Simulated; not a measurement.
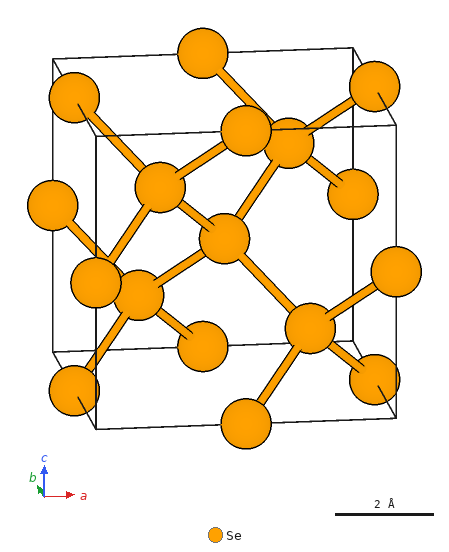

The starting point is a symmetric starting cell of Se. The picture is a ball-and-stick view of the conventional cell (4 times the calculation's cell), seen from a free direction. Lengths and directions refer to the drawn axes.

Level of theory: DFT PBEsol, scalar-relativistic, plane waves, PAW. Set-up: plane-wave cutoff 420 eV; k-point mesh 12 × 12 × 12; occupations gaussian; smearing width 0.1 eV; no spin polarisation.

Change: All lengths are scaled by −3.6 % (volume −10.3 %), the atoms keeping their fractional coordinates. No relaxation follows. The starting cell wasn't computed here and needn't be at equilibrium, so the pressure needn't be due to the change alone.

> What does the calculation give for the changed structure?

Some distances before and after: Se–Se 2.707 → 2.610 Å. The space group stays Fd-3m (No. 227). The pressure is 5.1 GPa (not all of it need come from the change, since the unchanged cell can be under pressure at this level too). All forces vanish by symmetry.

Drawn alike, the variant:

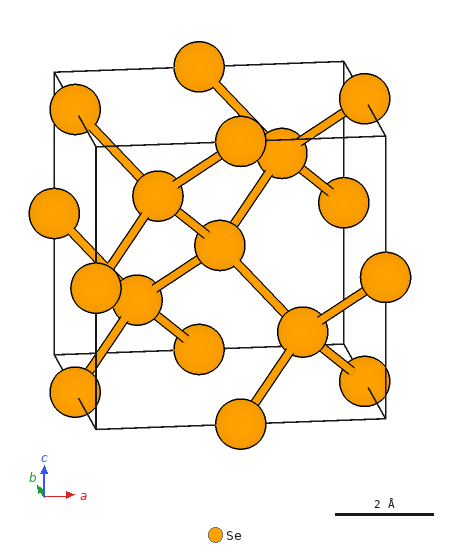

Timing: the PBEsol single point behind this (2 atoms in its input) needed 4.4 s (wall time) on one thread (processor not recorded). The program was a development build.
